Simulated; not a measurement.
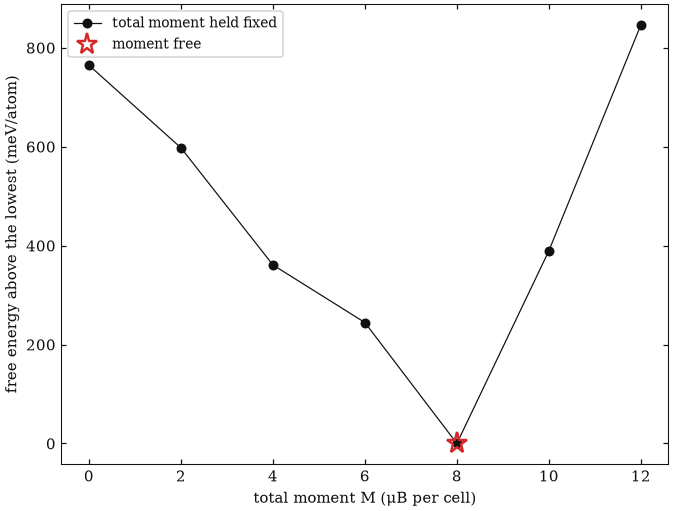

Fixed-spin-moment scan.
LiMnO₂ (Pmmn, 8 atoms in the cell); DFT, PBEsol+U, PAW, plane waves, scalar-relativistic; cutoff 420 eV, 7×5×4 k-mesh, Fermi–Dirac smearing of 0.05 eV, collinear spins, U = 3.9 eV on Mn d.

What does the curve say about the magnetic state?

Among the held moments the energy is lowest at M = 8 μB. The best free run ends at M = 8.0 μB, level with the bottom of the curve. Antiparallel orders weren't tried, and these are the states found from these starts; lower ones may exist.

How far does the point at M = 0 lie above the minimum?

About 760 meV/atom. That run is non-magnetic, so this is the energy of forming the moments, not the difference to an antiparallel order, which the scan doesn't reach.

Time and hardware: 9 timed runs behind this (inputs of 8 atoms) needed 13 to 26 s of wall time each (median 18 s), on 2 threads (processor not recorded). The program was a development build.
